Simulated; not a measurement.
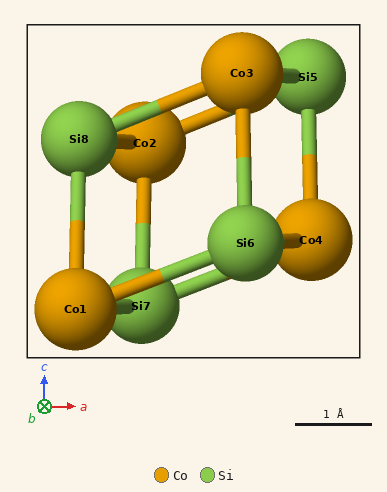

**Figure 1.** The structure of the first run (ball-and-stick view of the cell of the calculation, along the b axis; atoms are numbered from 1 in the order of the input).

# CoSi: a changed input and its effect

System: CoSi (P2₁3, 8 atoms in the cell).
Method of the first run: DFT, r2SCAN, dispersion d3bj, plane waves, PAW, no spin polarisation.

The structure derives from an entry of the Crystallography Open Database. Text and figures count atoms from 1; the logs count them from 0 in places.

**The input, the first run**
```yaml
crystal:
  lattice:
    - [4.4264574388, 0.0, 0.0]
    - [0.0, 4.4264574388, 0.0]
    - [0.0, 0.0, 4.4264574388]
  atoms:
    - { symbol: Co, position: [0.1456862595, 0.1456862595, 0.1456862595] }
    - { symbol: Co, position: [0.3543137405, 0.8543137405, 0.6456862595] }
    - { symbol: Co, position: [0.6456862595, 0.3543137405, 0.8543137405] }
    - { symbol: Co, position: [0.8543137405, 0.6456862595, 0.3543137405] }
    - { symbol: Si, position: [0.8436358454, 0.8436358454, 0.8436358454] }
    - { symbol: Si, position: [0.6563641546, 0.1563641546, 0.3436358454] }
    - { symbol: Si, position: [0.3436358454, 0.6563641546, 0.1563641546] }
    - { symbol: Si, position: [0.1563641546, 0.3436358454, 0.6563641546] }
basis:
  ecutwfc: 500
  ecutrho_ratio: 4
kpoints:
  mp_grid: { grid: [8, 8, 8] }
hamiltonian:
  xc: r2scan
  dispersion: d3bj
scf:
  occupations: { method: gaussian, width: 0.1 }
output:
  forces: true
  eigenvalues: true
  stress: true
relax:
  adjacent_minimum: "off"
  f_tol: 0.01
  max_steps: 30
```

Command:
```bash
dft run input.yaml --threads 2 --pin off --max-ram 5120MiB --backend cpu --events-out ev --progress --plain --runs-dir out
```

Hardware: 2 threads of Arm Neoverse V2, 24 GiB of memory available, shared host.

**Output, shortened to warnings, some set-up lines, iterations and results (the first run)**
```
Warning: the engine holds no damping parameters fitted to this dispersion correction and functional, so the run takes those fitted to r2scan beside the three-body term, which d3bj leaves out (hamiltonian.dispersion, under Limitations)
Warning: output.stress: scf.convergence.dr2_threshold = 1e-7 eV (the SCF's general default) is looser than the 8e-10 eV advised for a printed stress (1e-10 eV for each atom of the cell: 8). What an SCF threshold leaves in a stress goes as its square root, and in the free energy as the threshold itself, and one threshold admits the most on a small cell: of the crystals measured, under no hybrid …
Basis set: ecut = 500 eV, 2205 PW (Γ), exchange–correlation on 144×144×144 points (64 copies of the dense FFT grid, shifted against one another)
Symmetry: 12 space group operations
k-points: 45 of 512 (time reversal used)
Initial density: superposition of atomic densities (neutral atoms: chi_scale 0, normalization atom), corrected by the library's trained network
[...]
SCF iter   1: F=—  HF=-23087.915573 eV  |F-HF|=—  |Δ(HF+E_count)|=         —  Δρ=2.58e-2  dr2=4.41e-1  dr2_τ=2.10e-1  ethr=1.77e-3  ⟨swp⟩=6.9  Hψ=9098  notcnv=0  defer=10
SCF iter   2: F=—  HF=-23088.147663 eV  |F-HF|=—  |Δ(HF+E_count)|=   2.32e-1  Δρ=1.51e-2  dr2=9.80e-2  dr2_τ=1.40e-3  ethr=5.25e-4  ⟨swp⟩=2.0  Hψ=4045  notcnv=0  defer=122
SCF iter   3: F=—  HF=-23088.127748 eV  |F-HF|=—  |Δ(HF+E_count)|=   1.99e-2  Δρ=7.25e-3  dr2=4.03e-2  dr2_τ=4.10e-4  ethr=1.17e-4  ⟨swp⟩=2.0  Hψ=3336  notcnv=0  defer=122
SCF iter   4: F=—  HF=-23088.123262 eV  |F-HF|=—  |Δ(HF+E_count)|=   4.49e-3  Δρ=1.95e-3  dr2=2.86e-3  dr2_τ=9.44e-5  ethr=4.80e-5  ⟨swp⟩=2.2  Hψ=2773  notcnv=0  defer=122
SCF iter   5: F=—  HF=-23088.123294 eV  |F-HF|=—  |Δ(HF+E_count)|=   3.21e-5  Δρ=9.68e-4  dr2=4.70e-4  dr2_τ=3.92e-5  ethr=3.40e-6  ⟨swp⟩=2.0  Hψ=3337  notcnv=0  defer=122
[... 18 lines ...]
SCF 3 converged in 6 iterations: F = -23088.124541 eV  dr2 = 8.57e-8
relax step   3: F+E_penalty+E_count = -23088.12454078 eV  Δ(F+E_penalty+E_count) = -8.226e-4 eV  max|allowed force component| = 3.518e-3 eV/Å  Δτ_max = 0.0072 Å  (6 SCF …
SCF iter   1: F=—  HF=-23088.124541 eV  |F-HF|=—  |Δ(HF+E_count)|=         —  Δρ=1.41e-5  dr2=8.58e-8  dr2_τ=2.23e-8  ethr=1.02e-10  ⟨swp⟩=1.0  Hψ=6595  notcnv=0
SCF iter   2: F=-23088.124541 eV  HF=-23088.124541 eV  |F-HF|=2.47e-8  |Δ(HF+E_count)|=   3.89e-9  Δρ=7.79e-6  dr2=4.44e-8  dr2_τ=1.10e-9  ethr=1.02e-10  ⟨swp⟩=4.0  Hψ=7474  …
SCF 4 converged in 2 iterations: F = -23088.124541 eV  dr2 = 4.44e-8
SCF converged after 2 iterations
Free energy (F): -23088.124541 eV
Harris-Foulkes:  -23088.124541 eV  (|F-HF|=2.47e-8)
Internal energy: -23088.118444 eV  (E = F + TS)
E sigma→0 (E₀):  -23088.121493 eV
Entropy (-TS):   -0.006096 eV (-0.762 meV/atom)
Fermi energy:    16.685800 eV
--- Per-component energies (eV) ---
  E_band       = -1036.754537
  E_kinetic    = 2013.990369
  E_local      = -14215.098176  (includes V_loc(G=0)·N_el)
  E_nonlocal   = 1927.901490
  E_hartree    = 6182.940799
  E_xc         = -848.625294
  E_vxc        = -1139.586189  (∫ρ·V_xc dr)
  E_paw        = -8182.320295  (= ΣΔE_a)
  E_vpaw       = -2058.982836  (= ΣTr[D̂ρ^β])
  E_aug_tail   = 0.000170  (compensation charges beyond the density's cutoff)
  E_vtau       = 69.114437  (kinetic-family band-sum trace: ∫τ·v_τ [+ j·A + Jᵃ·Aᵃ] dr)
  E_ewald      = -9963.566633
  E_disp       = -1.854318  (pairwise vdW)
  E_core_change = -1.486557  (= ΣΔE_core)
  E_smearing   = -0.006096  (= −TS)
  E_closure    = -0.000000  (closes the sum)
  Σ components = -23088.124541   (vs F -23088.124541, Δ=0.00e0)
--- Forces (eV/Å), atoms counted from 1 ---
  atom   1  Co     0.00175944     0.00175944     0.00175944
  atom   2  Co    -0.00175944    -0.00175944     0.00175944
  atom   3  Co     0.00175944    -0.00175944    -0.00175944
  atom   4  Co    -0.00175944     0.00175944    -0.00175944
  atom   5  Si    -0.00351626    -0.00351626    -0.00351626
  atom   6  Si     0.00351626     0.00351626    -0.00351626
  atom   7  Si    -0.00351626     0.00351626     0.00351626
  atom   8  Si     0.00351626    -0.00351626     0.00351626
  max |Σ_I F_I| component: 9.71e-17 eV/Å
--- Stress (GPa, compression-positive) ---
      -10.224252      -0.000000       0.000000
       -0.000000     -10.224252       0.000000
        0.000000       0.000000     -10.224252
  P = ⅓ Tr σ = -10.2243 GPa (-102.243 kbar)
--- Relaxed structure (3 steps of the walk, 3 accepted, 0 SCFs on fresh bases) ---
  F+E_penalty+E_count = -23088.12454078 eV   max|allowed force component| = 3.518e-3 eV/Å
  atoms:
    - { symbol: Co, position: [0.14453017721938924, 0.14453017721938924, 0.14453017721938924] }
    - { symbol: Co, position: [0.3554698227806108, 0.8554698227806108, 0.6445301772193893] }
    - { symbol: Co, position: [0.6445301772193893, 0.3554698227806108, 0.8554698227806108] }
    - { symbol: Co, position: [0.8554698227806108, 0.6445301772193893, 0.3554698227806108] }
    - { symbol: Si, position: [0.8432307125791281, 0.8432307125791281, 0.8432307125791281] }
    - { symbol: Si, position: [0.6567692874208719, 0.15676928742087193, 0.343230712579128] }
    - { symbol: Si, position: [0.343230712579128, 0.6567692874208719, 0.15676928742087193] }
[...]
```

The input of the second run differs as follows (lines with − go, lines with + come):
```diff
-  ecutrho_ratio: 4
-  dispersion: d3bj
```

How does the second run compare with the first run?

The total energies belong to different models, so their difference says nothing on which is more stable or more accurate. The pressure goes from −10.22 to −6.76 GPa. The number of SCF iterations is the same.

**Output, shortened to warnings, some set-up lines, iterations and results (the second run)**
```
Warning: output.stress: scf.convergence.dr2_threshold = 1e-7 eV (the SCF's general default) is looser than the 8e-10 eV advised for a printed stress (1e-10 eV for each atom of the cell: 8). What an SCF threshold leaves in a stress goes as its square root, and in the free energy as the threshold itself, and one threshold admits the most on a small cell: of the crystals measured, under no hybrid …
Basis set: ecut = 500 eV, 2205 PW (Γ), exchange–correlation on 144×144×144 points (64 copies of the dense FFT grid, shifted against one another)
Symmetry: 12 space group operations
k-points: 45 of 512 (time reversal used)
Initial density: superposition of atomic densities (neutral atoms: chi_scale 0, normalization atom), corrected by the library's trained network
[...]
SCF iter   1: F=—  HF=-23086.061229 eV  |F-HF|=—  |Δ(HF+E_count)|=         —  Δρ=2.58e-2  dr2=4.41e-1  dr2_τ=2.10e-1  ethr=1.77e-3  ⟨swp⟩=6.9  Hψ=9098  notcnv=0  defer=10
SCF iter   2: F=—  HF=-23086.293319 eV  |F-HF|=—  |Δ(HF+E_count)|=   2.32e-1  Δρ=1.51e-2  dr2=9.80e-2  dr2_τ=1.40e-3  ethr=5.25e-4  ⟨swp⟩=2.0  Hψ=4045  notcnv=0  defer=122
SCF iter   3: F=—  HF=-23086.273404 eV  |F-HF|=—  |Δ(HF+E_count)|=   1.99e-2  Δρ=7.25e-3  dr2=4.03e-2  dr2_τ=4.10e-4  ethr=1.17e-4  ⟨swp⟩=2.0  Hψ=3336  notcnv=0  defer=122
SCF iter   4: F=—  HF=-23086.268918 eV  |F-HF|=—  |Δ(HF+E_count)|=   4.49e-3  Δρ=1.95e-3  dr2=2.86e-3  dr2_τ=9.44e-5  ethr=4.80e-5  ⟨swp⟩=2.2  Hψ=2773  notcnv=0  defer=122
SCF iter   5: F=—  HF=-23086.268950 eV  |F-HF|=—  |Δ(HF+E_count)|=   3.21e-5  Δρ=9.68e-4  dr2=4.70e-4  dr2_τ=3.92e-5  ethr=3.40e-6  ⟨swp⟩=2.0  Hψ=3337  notcnv=0  defer=122
[... 18 lines ...]
SCF 3 converged in 6 iterations: F = -23086.270222 eV  dr2 = 8.68e-8
relax step   3: F+E_penalty+E_count = -23086.27022173 eV  Δ(F+E_penalty+E_count) = -8.388e-4 eV  max|allowed force component| = 3.543e-3 eV/Å  Δτ_max = 0.0073 Å  (6 SCF …
SCF iter   1: F=—  HF=-23086.270222 eV  |F-HF|=—  |Δ(HF+E_count)|=         —  Δρ=1.42e-5  dr2=8.69e-8  dr2_τ=2.27e-8  ethr=1.03e-10  ⟨swp⟩=1.0  Hψ=6587  notcnv=0
SCF iter   2: F=-23086.270222 eV  HF=-23086.270222 eV  |F-HF|=2.45e-8  |Δ(HF+E_count)|=   3.94e-9  Δρ=7.80e-6  dr2=4.46e-8  dr2_τ=1.13e-9  ethr=1.03e-10  ⟨swp⟩=4.0  Hψ=7485  …
SCF 4 converged in 2 iterations: F = -23086.270222 eV  dr2 = 4.46e-8
SCF converged after 2 iterations
Free energy (F): -23086.270222 eV
Harris-Foulkes:  -23086.270222 eV  (|F-HF|=2.45e-8)
Internal energy: -23086.264125 eV  (E = F + TS)
E sigma→0 (E₀):  -23086.267173 eV
Entropy (-TS):   -0.006097 eV (-0.762 meV/atom)
Fermi energy:    16.685872 eV
--- Per-component energies (eV) ---
  E_band       = -1036.754545
  E_kinetic    = 2013.990753
  E_local      = -14215.146182  (includes V_loc(G=0)·N_el)
  E_nonlocal   = 1927.903034
  E_hartree    = 6182.964489
  E_xc         = -848.625530
  E_vxc        = -1139.586490  (∫ρ·V_xc dr)
  E_paw        = -8182.320885  (= ΣΔE_a)
  E_vpaw       = -2058.983748  (= ΣTr[D̂ρ^β])
  E_aug_tail   = 0.000170  (compensation charges beyond the density's cutoff)
  E_vtau       = 69.114449  (kinetic-family band-sum trace: ∫τ·v_τ [+ j·A + Jᵃ·Aᵃ] dr)
  E_ewald      = -9963.543417
  E_core_change = -1.486557  (= ΣΔE_core)
  E_smearing   = -0.006097  (= −TS)
  E_closure    = 0.000000  (closes the sum)
  Σ components = -23086.270222   (vs F -23086.270222, Δ=0.00e0)
--- Forces (eV/Å), atoms counted from 1 ---
  atom   1  Co     0.00174636     0.00174636     0.00174636
  atom   2  Co    -0.00174636    -0.00174636     0.00174636
  atom   3  Co     0.00174636    -0.00174636    -0.00174636
  atom   4  Co    -0.00174636     0.00174636    -0.00174636
  atom   5  Si    -0.00354080    -0.00354080    -0.00354080
  atom   6  Si     0.00354080     0.00354080    -0.00354080
  atom   7  Si    -0.00354080     0.00354080     0.00354080
  atom   8  Si     0.00354080    -0.00354080     0.00354080
  max |Σ_I F_I| component: 1.56e-16 eV/Å
--- Stress (GPa, compression-positive) ---
       -6.763935      -0.000000       0.000000
       -0.000000      -6.763935       0.000000
        0.000000       0.000000      -6.763935
  P = ⅓ Tr σ = -6.7639 GPa (-67.639 kbar)
--- Relaxed structure (3 steps of the walk, 3 accepted, 0 SCFs on fresh bases) ---
  F+E_penalty+E_count = -23086.27022173 eV   max|allowed force component| = 3.543e-3 eV/Å
  atoms:
    - { symbol: Co, position: [0.14451851309181957, 0.14451851309181957, 0.14451851309181957] }
    - { symbol: Co, position: [0.35548148690818043, 0.8554814869081805, 0.6445185130918195] }
    - { symbol: Co, position: [0.6445185130918195, 0.35548148690818043, 0.8554814869081805] }
    - { symbol: Co, position: [0.8554814869081805, 0.6445185130918195, 0.35548148690818043] }
    - { symbol: Si, position: [0.8432288645633411, 0.8432288645633411, 0.8432288645633411] }
    - { symbol: Si, position: [0.6567711354366589, 0.15677113543665902, 0.343228864563341] }
    - { symbol: Si, position: [0.343228864563341, 0.6567711354366589, 0.15677113543665902] }
[...]
```

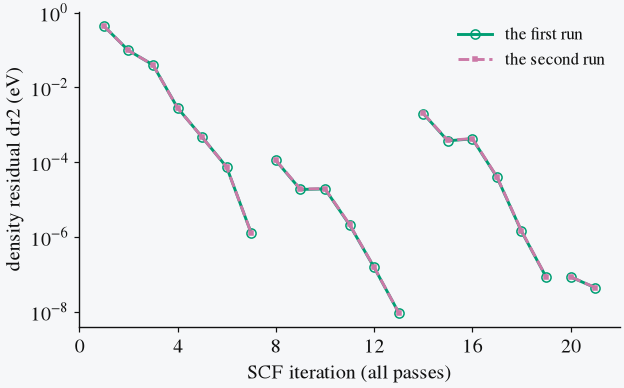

**Figure 2.** Convergence of the two runs: density residual dr2 against the SCF iteration. A break in a curve parts two SCF passes. The first run takes 21 iterations in all, and the second run takes 21.

**The two runs side by side**

```csv
quantity,the first run,the second run
outcome,converged,converged
free energy per atom (eV),−2886.0156,−2885.7838
"energy per atom, smearing taken to zero (eV)",−2886.0152,−2885.7834
gap on the mesh (eV),0.00,0.00
pressure (GPa),−10.22,−6.76
largest force (eV/Å),0.006,0.006
SCF iterations,21,21
irreducible k-points,45,45
wall time (shared host),94 s,95 s
```

For both runs: The run has no spin polarisation, so a magnetic state may lie lower. For the first run: Warnings: the SCF threshold is looser than advised for the printed stress; the dispersion correction has no parameters fitted for this combination and takes those fitted for r2SCAN with other terms. The cell is under a tension of 10.2 GPa at this level, so it is not at its volume of zero pressure. For the second run: Warnings: the SCF threshold is looser than advised for the printed stress. The cell is under a tension of 6.8 GPa at this level, so it is not at its volume of zero pressure.
